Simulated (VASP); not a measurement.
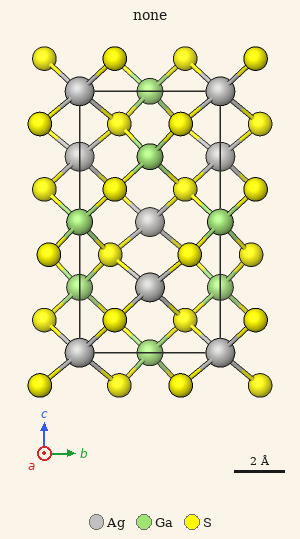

A crystal of GaAgS2 (set up in I-42d), relaxed (cell and atoms) with several dispersion corrections. The picture shows the result with none. Style: ball-and-stick. Shown: the conventional cell (2 times the calculation's cell), along the a axis. Lengths and directions refer to the drawn axes.

Computed with VASP 6.6.1: PBEsol, VASP PAW PBE potentials, recommended. (plane-wave cutoff 600 eV; k-point mesh 5 × 5 × 5; occupations fermi-dirac; smearing width 0.05 eV; no spin polarisation)

| dispersion correction | volume (Å³/atom) | a (Å) | c (Å) |
| --- | --- | --- | --- |
| none | 20.934 | 5.650 | 10.491 |
| D3 | ? | ? | ? |
| D4 | 20.487 | 5.616 | 10.394 |
| D3(BJ) | 20.303 | 5.602 | 10.352 |

Q: One row is withheld. What does the calculation give there?

A: With D3 the volume falls between D3(BJ) (20.303) and D4 (20.487). The calculation gives 20.331 Å³/atom (a = 5.600 Å, c = 10.374 Å). In order of volume: D3(BJ) < D3 < D4 < none; the spread is 3.1 %.

Time and hardware: 4 timed runs behind this (inputs of 8 atoms) needed 14 to 23 min of wall time each, on one MPI rank of Intel Xeon Platinum 8559C (Emerald Rapids). Of these: PBEsol+D3 cell relaxation, 14 min; PBEsol+D4 cell relaxation, 23 min. This isn't a like-for-like benchmark. The hosts were shared with other jobs, which can slow a run.
